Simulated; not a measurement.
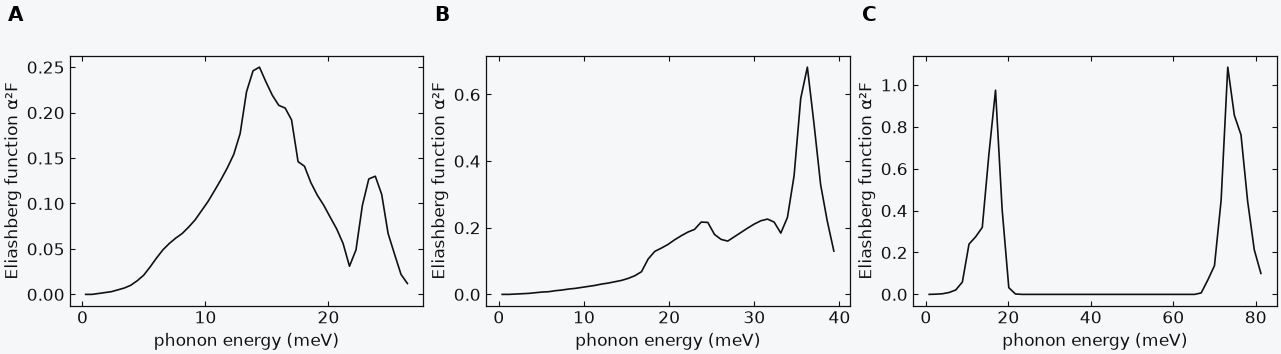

Each panel shows the Eliashberg function α²F against phonon energy for one of these solids: Al, Fm-3m (No. 225), 16.4 Å³/atom; Pd, Fm-3m (No. 225), 15.3 Å³/atom; TaC, Fm-3m (No. 225), 11.2 Å³/atom.

Computed with an electronic-structure code: plane-wave density functional theory, PAW datasets, Methfessel-Paxton smearing 0.2 eV: Eliashberg function alpha2F from a displaced supercell, averaged over each step of the axis. Level: PBE, no spin polarisation.

Question: Match the panels to the solids.

Answer: A is Pd (Eliashberg function α²F from 0.000 to 0.250); B is Al (Eliashberg function α²F from 0.000 to 0.682); C is TaC (Eliashberg function α²F from 0.000 to 1.085).

For Al, limits of the calculation: small supercell, couplings not converged in it.

For Pd, limits of the calculation: not converged in the fine mesh; small supercell, couplings not converged in it.

For TaC, limits of the calculation: no spin-orbit coupling, which matters for these elements; small supercell, couplings not converged in it.

Timing: 3 timed runs behind this (PBE phonon) took 82 s to 3 min of wall time each, on 8 threads of various Intel Xeon processors. Launch command: `dft run input.yaml --threads 8 --pin off --max-ram 15360MiB --backend cpu --events-out ev --progress --plain --runs-dir out`. The hosts were shared, and the program was a development build.
